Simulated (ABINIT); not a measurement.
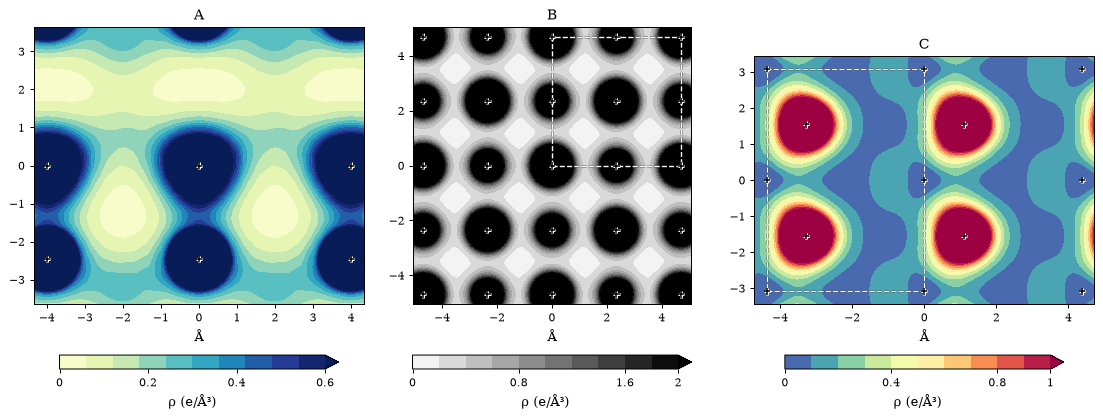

The valence charge density (pseudo) of 3 systems, each on a plane through atoms (crosses mark nuclei in the plane).

Theory: Kohn-Sham DFT of a periodic cell, LDA, JTH PAW LDA v2.0 (ABINIT 10.8.3).

System 1: CdO, the (100) plane of the conventional cell. Space group Fm-3m; computed pressure about −6 GPa in this cell.

```yaml
crystal:
  lattice:
    - [4.69900, 0.00000, 0.00000]
    - [0.00000, 4.69900, 0.00000]
    - [0.00000, 0.00000, 4.69900]
  atoms:
    - { symbol: Cd, position: [0.00000, 0.00000, 0.00000] }
    - { symbol: Cd, position: [0.50000, 0.50000, 0.00000] }
    - { symbol: Cd, position: [0.50000, 0.00000, 0.50000] }
    - { symbol: Cd, position: [0.00000, 0.50000, 0.50000] }
    - { symbol: O, position: [0.50000, 0.00000, 0.00000] }
    - { symbol: O, position: [0.00000, 0.50000, 0.00000] }
    - { symbol: O, position: [0.00000, 0.00000, 0.50000] }
    - { symbol: O, position: [0.50000, 0.50000, 0.50000] }
```

System 2: AlN, the (101) plane of the conventional cell. Space group F-43m; a cell that goes back to a database of computed crystals (as listed there, or changed since), not necessarily the ambient phase; computed pressure about −4 GPa in this cell.

System 3: GaAs, the (100) plane of the conventional cell. Space group P6₃mc; a cell that goes back to a database of computed crystals (as listed there, or changed since), not necessarily the ambient phase; computed pressure about −2 GPa in this cell.

Question: Which map belongs to which system?

Answer: Panel A is system 3, GaAs: the plane holds As and Ga. Ga–As (2.46 Å): ρ at the midpoint is about 0.48 e/Å³. Panel B is system 1, CdO: the plane holds Cd and O. Cd–O (2.35 Å): ρ at the midpoint is about 0.35 e/Å³. Panel C is system 2, AlN: the plane holds Al and N. Al–N (1.89 Å): the density is about 0.68 e/Å³ at the midpoint.

Wall time of the runs: LDA band structure (2 atoms), 24 s; LDA single point (2 runs, 2 to 4 atoms), 24 to 36 s each. They ran on one thread of Arm Neoverse V1 or Arm Neoverse V2. Launch command: `abinit run.abi > log 2>&1`. This isn't a like-for-like benchmark. The hosts were shared with other jobs.
